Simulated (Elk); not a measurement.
Density-of-states calculation, with input and output: TiBr$_{2}$

The run: density-of-states calculation of TiBr$_{2}$ (3 atoms in the cell). Method and program: DFT, LDA (Perdew-Wang), all-electron APW+lo, core hole, Dirac cores, scalar-relativistic bands, no spin polarisation (Elk 11.2.3 (patched build)).

The structure derives from an entry of the Crystallography Open Database. It belongs to a series of runs on one base structure; here: hole of 1 electron in 1s of atom 1 (Ti).

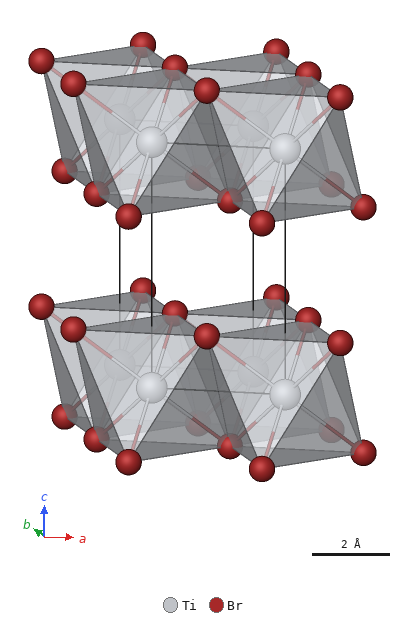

Figure 1. The structure (polyhedral view of the cell of the calculation, seen slightly off an axis; polyhedra are completed across the faces of the cell).

The input (elk.in)
```
tasks
  0
  10

xctype
  3

rgkmax
  7.0

gmaxvr
  12.0

lmaxapw
  8

lmaxo
  6

lmaxi
  3

nrmtscf
  1.5

nempty
  10

epspot
  1e-06

epsengy
  1e-05

maxscl
  120

lradstp
  4

swidth
  0.003

sppath
  './'

avec
  6.85781610627 0.00000000000 0.00000000000
  -3.42890805313 5.93904296245 0.00000000000
  0.00000000000 0.00000000000 12.26810200107

atoms
  2
  'Ti_h1.in'
  1
  0.000000000000 0.000000000000 0.000000000000   0.000 0.000 0.000
  'Br.in'
  2
  0.333333333000 0.666666667000 0.250000000000   0.000 0.000 0.000
  0.666666667000 0.333333333000 0.750000000000   0.000 0.000 0.000

ngridk
  8 8 4

wplot
  150 100 1
  -0.45 0.75
```

Run on 1 thread of Arm Neoverse V1, 24 GiB of memory available, shared host.

Command:
```bash
OMP_NUM_THREADS=1 elk
```

Standard output
```
┌─────────────────────────────────┐
│ Elk code version 11.2.3 started │
└─────────────────────────────────┘

┌──────────────────┐
│ Current task : 0 │
└──────────────────┘

┌───────────────────┐
│ Current task : 10 │
└───────────────────┘

Info(writedos):
 Total density of states written to TDOS.OUT

 Partial density of states written to PDOS_Sss_Aaaaa.OUT
 for all species and atoms

 Spin-quantisation axis :    0.000000000       0.000000000       1.000000000

 Eigenvalues of a random matrix symmetrised with the site
 symmetries in the Yₗₘ basis written to ELMIREP.OUT for all
 species and atoms. Degenerate eigenvalues correspond to
 irreducible representations of each site symmetry group

 Interstitial density of states written to IDOS.OUT

 Fermi energy is at zero in plots

 DOS units are states/Hartree/unit cell

┌──────────────────┐
│ Elk code stopped │
└──────────────────┘
```

INFO.OUT (set-up, first and last loops)
```
┌─────────────────────────┐
│ Elk code version 11.2.3 │
└─────────────────────────┘

All units are atomic (Hartree, Bohr, etc.)

┌─────────────────────────────────────────────────┐
│ Ground-state run starting from atomic densities │
└─────────────────────────────────────────────────┘

Lattice vectors :
   6.857816106       0.000000000       0.000000000
  -3.428908053       5.939042962       0.000000000
   0.000000000       0.000000000       12.26810200

Reciprocal lattice vectors :
  0.9162079020      0.5289728789      -0.000000000
   0.000000000       1.057945758       0.000000000
   0.000000000      -0.000000000      0.5121562656

Unit cell volume      :    499.6658639
Brillouin zone volume :   0.4964321787

Muffin-tin inner radius fraction :   0.1000000000E-01

Nuclei treated as point charges

Species : 1 (Ti_h1)
 parameters loaded from : Ti_h1.in
 name : titanium
 nuclear charge    :   -22.00000000
 electronic charge :    22.00000000
 atomic mass :    87256.20317
 muffin-tin radius :    2.370000000
 number of radial points in muffin-tin :    749
 inner part over the whole radius :   0.9213093388E-02
 number on inner part of muffin-tin    :    529
 approximate nuclear radius :   0.6805665174E-04
 number of mesh points to nuclear radius :    258
 atomic positions (lattice), magnetic fields (Cartesian) :
  1 :   0.00000000  0.00000000  0.00000000    0.00000000  0.00000000  0.00000000

Species : 2 (Br)
 parameters loaded from : Br.in
 name : bromine
 nuclear charge    :   -35.00000000
 electronic charge :    35.00000000
 atomic mass :    145656.0816
 muffin-tin radius :    2.370000000
 number of radial points in muffin-tin :    749
 inner part over the whole radius :   0.9382140873E-02
 number on inner part of muffin-tin    :    533
 approximate nuclear radius :   0.7858070945E-04
 number of mesh points to nuclear radius :    272
 atomic positions (lattice), magnetic fields (Cartesian) :
  1 :   0.33333333 -0.33333333  0.25000000    0.00000000  0.00000000  0.00000000
  2 :  -0.33333333  0.33333333 -0.25000000    0.00000000  0.00000000  0.00000000

Total number of atoms per unit cell :    3
Total muffin-tin volume :    167.2841916
 ratio of muffin-tin to unit cell volume :   0.3347921156

Spin treatment :
 spin-unpolarised

Number of Bravais lattice symmetries :   24
Number of crystal symmetries         :   12
Crystal has inversion symmetry
Real symmetric eigensolver will be used

k-point grid :      8     8     4
k-point offset :    0.000000000       0.000000000       0.000000000
k-point set is reduced with full crystal symmetry group
Total number of k-points :       35

Muffin-tin radius times maximum |G+k| :    7.000000000
 using average radius
Maximum |G+k| for APW functions       :    2.953586498
Maximum (1/2)|G+k|²                   :    4.361836600
Maximum |G| for potential and density :    12.00000000
Constant for pseudocharge density :    7
 order of it for each species :   14  14
 order of it for pair densities of each species (exact exchange by exxq0 0: 14) :   10  10
Radial integration step length :    4

G-vector grid sizes :     27    27    48
Number of G-vectors :    14549

Maximum angular momentum used for
 APW functions            :    8
 outer part of muffin-tin :    6
 inner part of muffin-tin :    3

Total nuclear charge    :   -92.00000000
Total core charge       :    45.00000000
Total valence charge    :    47.00000000
Total excess charge     :    0.000000000
Total electronic charge :    92.00000000

Effective Wigner radius, rₛ :    1.090438260

Number of empty states         :     30
Total number of valence states :     54
Total number of core states    :     46

Third-order local-orbitals added for an l without core states : T
Total number of local-orbitals :     58

Exchange-correlation functional :      3     0     0
 Perdew-Wang/Ceperley-Alder, Phys. Rev. B 45, 13244 (1992)
 gradient requirement :    0
 local density approximation (LDA)

Smearing type :    3
 Fermi-Dirac
Smearing width :   0.3000000000E-02
Effective electronic temperature (K) :    947.3250744

Mixing type :    3
 Broyden mixing, J. Phys. A: Math. Gen. 17, L317 (1984)

Kohn-Sham potential initialised from atomic data

┌──────────────────────────────┐
│ Self-consistent loop started │
└──────────────────────────────┘

┌─────────────────┐
│ Loop number : 1 │
└─────────────────┘

Energies :
 Fermi                       :     0.39501071135840E-01
 sum of occupied eigenvalues :     -3382.8527014103
 electron kinetic            :      6009.4647461487
 core electron kinetic       :      5452.6480543063
 Coulomb                     :     -11673.457946149
 Coulomb potential           :     -9101.2782430892
 nuclear-nuclear             :     -718.17146964866
 electron-nuclear            :     -12823.848149194
 Hartree                     :      1868.5616726936
 Madelung                    :     -7122.8188246044
 xc potential                :     -291.03920446976
 exchange                    :     -204.60121600027
 correlation                 :     -8.1252712055082
 electron entropic           :    -0.41810505570972E-02
 total energy                :     -5876.7238682566

Charges :
 core                        :    45.00000000
 valence                     :    47.00000000
 interstitial                :    4.786894023
 muffin-tins (core leakage)
  species : 1 (Ti_h1)
   atom 1                    :    20.68706993     ( -0.6798360737E-06)
  species : 2 (Br)
   atom 1                    :    33.26301802     (  0.2858064833E-04)
   atom 2                    :    33.26301802     (  0.2858064833E-04)
 total in muffin-tins        :    87.21310598
 total calculated charge     :    91.99938245
 total charge                :    92.00000000
 error                       :   0.6175541453E-03

┌─────────────────┐
│ Loop number : 2 │
└─────────────────┘

Energies :
 Fermi                       :     0.42092043560270E-01
 sum of occupied eigenvalues :     -3382.7652248132
 electron kinetic            :      6008.8741935952
 core electron kinetic       :      5452.3933645794
 Coulomb                     :     -11673.449982747
 Coulomb potential           :     -9101.3669249739
 nuclear-nuclear             :     -718.17146964866
 electron-nuclear            :     -12823.741376985
 Hartree                     :      1868.4628638862
 Madelung                    :     -7122.7665202600
 xc potential                :     -290.27249343448
 exchange                    :     -204.59460095595
 correlation                 :     -8.1249784093211
 electron entropic           :    -0.41232355526617E-02
 total energy                :     -5877.2994917526

Charges :
 core                        :    45.00000000
 valence                     :    47.00000000
 interstitial                :    4.790897813
 muffin-tins (core leakage)
  species : 1 (Ti_h1)
   atom 1                    :    20.66267452     ( -0.6798361731E-06)
  species : 2 (Br)
   atom 1                    :    33.27321383     (  0.2856381640E-04)
   atom 2                    :    33.27321383     (  0.2856381640E-04)
 total in muffin-tins        :    87.20910219
 total calculated charge     :    91.99938457
 total charge                :    92.00000000
 error                       :   0.6154262311E-03

RMS change in Kohn-Sham potential (target) :   0.1490078488     (  0.1000000000E-05)
Absolute change in total energy (target)   :   0.5756234960     (  0.1000000000E-04)

[... loops left out ...]

┌──────────────────┐
│ Loop number : 16 │
└──────────────────┘

Energies :
 Fermi                       :     0.17136893974085
 sum of occupied eigenvalues :     -3373.6230723426
 electron kinetic            :      6010.8489724592
 core electron kinetic       :      5453.0541993619
 Coulomb                     :     -11674.307582836
 Coulomb potential           :     -9102.7970462282
 nuclear-nuclear             :     -718.17146964866
 electron-nuclear            :     -12823.971916741
 Hartree                     :      1867.8358035533
 Madelung                    :     -7122.9090597223
 xc potential                :     -281.67499857352
 exchange                    :     -204.56495148761
 correlation                 :     -8.1223370129636
 electron entropic           :    -0.35710781190722E-02
 total energy                :     -5876.1494699559

Charges :
 core                        :    45.00000000
 valence                     :    47.00000000
 interstitial                :    4.851444235
 muffin-tins (core leakage)
  species : 1 (Ti_h1)
   atom 1                    :    20.34055025     ( -0.6798379317E-06)
  species : 2 (Br)
   atom 1                    :    33.40400276     (  0.2793025095E-04)
   atom 2                    :    33.40400276     (  0.2793025095E-04)
 total in muffin-tins        :    87.14855576
 total calculated charge     :    91.99943856
 total charge                :    92.00000000
 error                       :   0.5614438182E-03

RMS change in Kohn-Sham potential (target) :   0.5346627318E-07 (  0.1000000000E-05)
Absolute change in total energy (target)   :   0.3955620741E-05 (  0.1000000000E-04)

Convergence targets achieved

┌──────────────────┐
│ Loop number : 17 │
└──────────────────┘

Energies :
 Fermi                       :     0.17136887542100
 sum of occupied eigenvalues :     -3373.6230773843
 electron kinetic            :      6010.8489688393
 core electron kinetic       :      5453.0541977570
 Coulomb                     :     -11674.307581831
 Coulomb potential           :     -9102.7970459163
 nuclear-nuclear             :     -718.17146964866
 electron-nuclear            :     -12823.971915077
 Hartree                     :      1867.8358028948
 Madelung                    :     -7122.9090588725
 xc potential                :     -281.67500030729
 exchange                    :     -204.56495146110
 correlation                 :     -8.1223370117521
 electron entropic           :    -0.35710782552814E-02
 total energy                :     -5876.1494725424

Charges :
 core                        :    45.00000000
 valence                     :    47.00000000
 interstitial                :    4.851444291
 muffin-tins (core leakage)
  species : 1 (Ti_h1)
   atom 1                    :    20.34055018     ( -0.6798378784E-06)
  species : 2 (Br)
   atom 1                    :    33.40400276     (  0.2793024984E-04)
   atom 2                    :    33.40400276     (  0.2793024984E-04)
 total in muffin-tins        :    87.14855571
 total calculated charge     :    91.99943856
 total charge                :    92.00000000
 error                       :   0.5614437900E-03

┌──────────────────────────────┐
│ Self-consistent loop stopped │
└──────────────────────────────┘

Wrote STATE.OUT
```

File LINENGY.OUT
```
Species : 1 (Ti_h1), atom : 1
 APW functions :
  l = 0, energy derivative = 0 :   0.1500000000
  l = 1, energy derivative = 0 :   0.1500000000
  l = 2, energy derivative = 0 :   0.1500000000
  l = 3, energy derivative = 0 :   0.1500000000
  l = 4, energy derivative = 0 :   0.1500000000
  l = 5, energy derivative = 0 :   0.1500000000
  l = 6, energy derivative = 0 :   0.1500000000
  l = 7, energy derivative = 0 :   0.1500000000
  l = 8, energy derivative = 0 :   0.1500000000
 local-orbital functions :
  l.o. = 1, l = 0, energy derivative = 0 :   0.1500000000
  l.o. = 1, l = 0, energy derivative = 1 :   0.1500000000
  l.o. = 2, l = 1, energy derivative = 0 :   0.1500000000
  l.o. = 2, l = 1, energy derivative = 1 :   0.1500000000
  l.o. = 3, l = 2, energy derivative = 0 :   0.1500000000
  l.o. = 3, l = 2, energy derivative = 1 :   0.1500000000
  l.o. = 4, l = 0, energy derivative = 0 :   0.1500000000
  l.o. = 4, l = 0, energy derivative = 0 :   -2.095472863
  l.o. = 5, l = 1, energy derivative = 0 :   0.1500000000
  l.o. = 5, l = 1, energy derivative = 0 :   -1.227050730
  l.o. = 6, l = 2, energy derivative = 0 :   0.1500000000
  l.o. = 6, l = 2, energy derivative = 1 :   0.1500000000
  l.o. = 6, l = 2, energy derivative = 2 :   0.1500000000

Species : 2 (Br), atom : 1
 APW functions :
  l = 0, energy derivative = 0 :   0.1500000000
  l = 1, energy derivative = 0 :   0.1500000000
  l = 2, energy derivative = 0 :   0.1500000000
  l = 3, energy derivative = 0 :   0.1500000000
  l = 4, energy derivative = 0 :   0.1500000000
  l = 5, energy derivative = 0 :   0.1500000000
  l = 6, energy derivative = 0 :   0.1500000000
  l = 7, energy derivative = 0 :   0.1500000000
  l = 8, energy derivative = 0 :   0.1500000000
 local-orbital functions :
  l.o. = 1, l = 0, energy derivative = 0 :   0.1500000000
  l.o. = 1, l = 0, energy derivative = 1 :   0.1500000000
  l.o. = 2, l = 1, energy derivative = 0 :   0.1500000000
  l.o. = 2, l = 1, energy derivative = 1 :   0.1500000000
  l.o. = 3, l = 2, energy derivative = 0 :   0.1500000000
  l.o. = 3, l = 2, energy derivative = 1 :   0.1500000000
  l.o. = 4, l = 2, energy derivative = 0 :   0.1500000000
  l.o. = 4, l = 2, energy derivative = 0 :   -2.124666432
  l.o. = 5, l = 0, energy derivative = 0 :   0.1500000000
  l.o. = 5, l = 0, energy derivative = 0 :  -0.3284454867
  l.o. = 6, l = 2, energy derivative = 0 :   0.1500000000
  l.o. = 6, l = 2, energy derivative = 1 :   0.1500000000
  l.o. = 6, l = 2, energy derivative = 2 :   0.1500000000

Species : 2 (Br), atom : 2
 APW functions :
  l = 0, energy derivative = 0 :   0.1500000000
  l = 1, energy derivative = 0 :   0.1500000000
  l = 2, energy derivative = 0 :   0.1500000000
  l = 3, energy derivative = 0 :   0.1500000000
  l = 4, energy derivative = 0 :   0.1500000000
  l = 5, energy derivative = 0 :   0.1500000000
  l = 6, energy derivative = 0 :   0.1500000000
  l = 7, energy derivative = 0 :   0.1500000000
  l = 8, energy derivative = 0 :   0.1500000000
 local-orbital functions :
  l.o. = 1, l = 0, energy derivative = 0 :   0.1500000000
  l.o. = 1, l = 0, energy derivative = 1 :   0.1500000000
  l.o. = 2, l = 1, energy derivative = 0 :   0.1500000000
  l.o. = 2, l = 1, energy derivative = 1 :   0.1500000000
  l.o. = 3, l = 2, energy derivative = 0 :   0.1500000000
  l.o. = 3, l = 2, energy derivative = 1 :   0.1500000000
  l.o. = 4, l = 2, energy derivative = 0 :   0.1500000000
  l.o. = 4, l = 2, energy derivative = 0 :   -2.124666432
  l.o. = 5, l = 0, energy derivative = 0 :   0.1500000000
  l.o. = 5, l = 0, energy derivative = 0 :  -0.3284454867
  l.o. = 6, l = 2, energy derivative = 0 :   0.1500000000
  l.o. = 6, l = 2, energy derivative = 1 :   0.1500000000
  l.o. = 6, l = 2, energy derivative = 2 :   0.1500000000
```

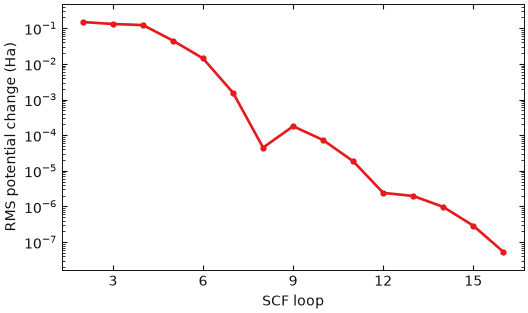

Figure 2. Convergence of the self-consistent field: RMS potential change against the SCF loop. The residual comes down, with one marked jump up, by a factor of about 4, at step 9.

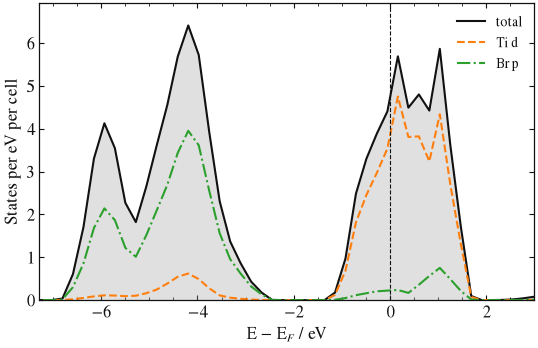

Figure 3. Density of states (resolved by atom and angular momentum inside the muffin-tin spheres), with energies from the Fermi level.

Summary

- outcome: converged
- space group (tolerance 0.01 Å): P-3m1 (164)
- total energy: −5876.149473 hartree
- Fermi energy: 0.171369 hartree
- wall time: 32 s
- peak memory: 0.07 GiB
